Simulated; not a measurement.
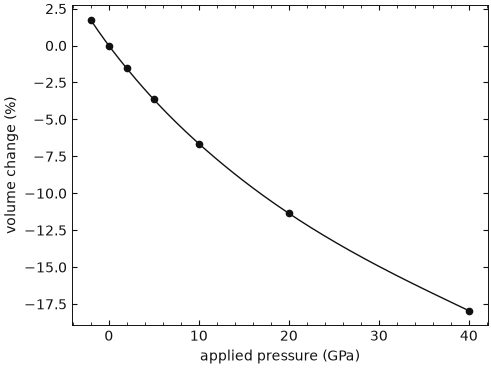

The plot gives the computed volume change against applied pressure for SbPd, space group P6_3/mmc (No. 194).

Starting cell:
```
CELL_PARAMETERS angstrom
4.08790 0.00000 0.00000
-2.04390 3.54020 0.00000
0.00000 0.00000 5.57130
ATOMIC_POSITIONS crystal
Sb 0.33333 0.66667 0.25000
Sb 0.66667 0.33333 0.75000
Pd 0.00000 0.00000 0.00000
Pd 0.00000 0.00000 0.50000
```

How it was computed, with an electronic-structure code: volume, enthalpy and cell of a crystal along a series of hydrostatic pressures at zero temperature, keeping its symmetry; changes are against the given cell; the k mesh follows the cell and the gap; plane waves with PAW datasets, Γ-centred k mesh; energies extrapolated to zero smearing. Level: PBEsol, no spin polarisation.

wave cutoff 420 eV; occupations Gaussian; k mesh at zero pressure 12×12×8; smearing width at zero pressure 0.1 eV.

From this curve and the settings, what does the calculation give for the change of a, change of c and enthalpy change at the same points?

The change of a falls from 0.57 % at applied pressure −2 GPa to −6.57 % at 40 GPa. The change of c falls from 0.59 % at applied pressure −2 GPa to −6.01 % at 40 GPa. The enthalpy change rises from −0.25 eV/atom at applied pressure −2 GPa to 4.50 eV/atom at 40 GPa.

| applied pressure (GPa) | change of a (%) | change of c (%) | enthalpy change (eV/atom) |
| --- | --- | --- | --- |
| −2 | 0.57 | 0.59 | −0.25 |
| 0 | 0.00 | 0.00 | 0.00 |
| 2 | −0.53 | −0.51 | 0.25 |
| 5 | −1.24 | −1.21 | 0.62 |
| 10 | −2.29 | −2.21 | 1.21 |
| 20 | −4.01 | −3.80 | 2.36 |
| 40 | −6.57 | −6.01 | 4.50 |

Cost: 7 timed runs behind this (inputs of 4 atoms) took 55 to 92 s of wall time each (median 66 s), on one thread of Arm Neoverse V1. For example: PBEsol cell relaxation, 92 s. Launch command: `dft run input.yaml --threads 1 --pin off --max-ram 2560MiB --backend cpu --events-out ev --progress --plain --runs-dir out`. The hosts were shared, so the times are rough. The program was a development build.
